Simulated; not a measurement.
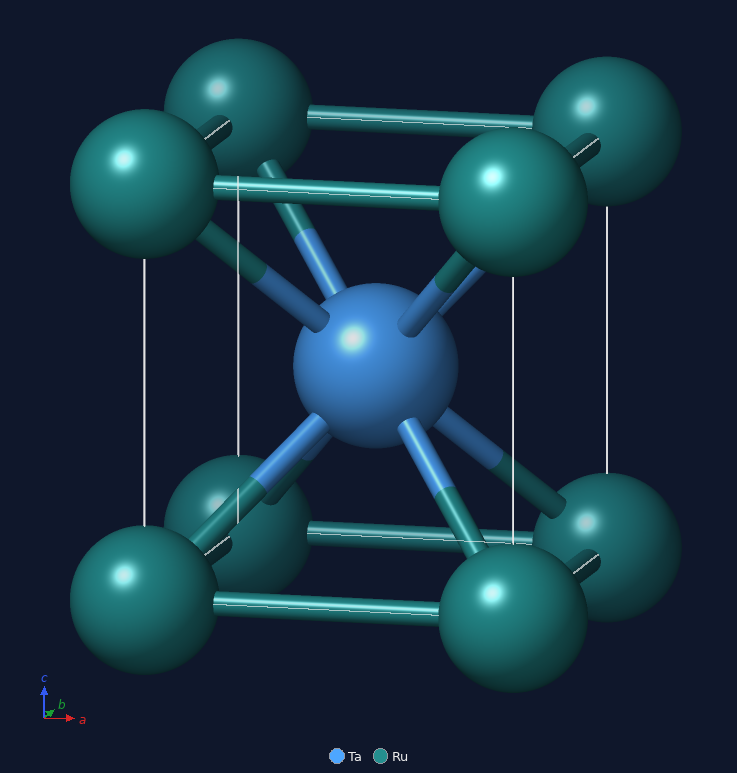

Structure drawing (ball-and-stick), viewed slightly off an axis. Lines trace the edges of the conventional unit cell. Cell: a = 3.04 Å, b = 3.04 Å, c = 3.39 Å, α = 90.00°, β = 90.00°, γ = 90.00°.

The initial geometry was a structure as deposited in the Crystallography Open Database. Earlier steps of the study may have refined or changed the cell and positions. It was run through an electronic-structure code as a DFT input.

> Describe the crystal.

The solid is TaRu. The symmetry is that of P4/mmm (No. 123), on a primitive tetragonal lattice. The cell comprises 1 formula unit: 1 Ta, 1 Ru. Ta bonds to eight Ru and four Ta (about 2.7 Å to Ru, 3.0 Å to Ta). The neighbours of Ru are eight Ta and four Ru (about 2.7 Å to Ta, 3.0 Å to Ru). Some metal-metal contacts may not be counted. The bonds build a three-dimensional framework.

Electronic-structure method: DFT r2SCAN, scalar-relativistic, plane waves, PAW. Parameters: plane-wave cutoff 500 eV, k-point mesh 14×14×12, Gaussian smearing of 0.1 eV, no spin polarisation.

> Classify it as metallic or gapped, with the value.

No gap: in this calculation bands cross the Fermi level.

> List the Bader charges.

Ta +1.20 e; Ru -1.20 e.

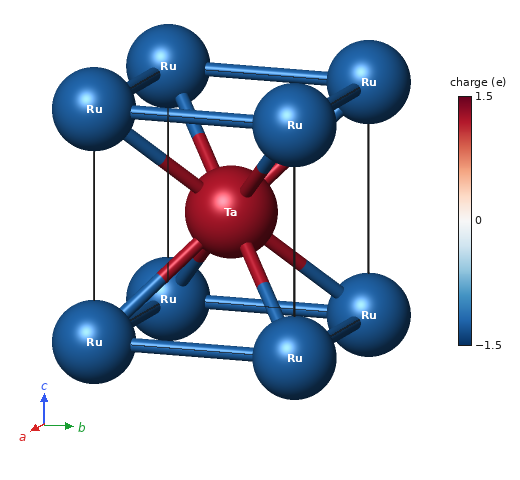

The atoms coloured by those charges. The run's cell of 2 atoms is drawn.

> Is this an equilibrium geometry for the method given?

Yes. All forces vanish to within 0.01 eV/Å. The pressure is 0.0 GPa, close to zero.

Cost: a run of the r2SCAN single point behind this (2 atoms in its input) took 69 s of wall time on one thread of Arm Neoverse V2, with a peak memory of 0.61 GiB. Launch command: `dft run input.yaml --threads 1 --pin off --max-ram 2560MiB --backend cpu --events-out ev --progress --plain --runs-dir out`. The host was shared, and the program was a development build.
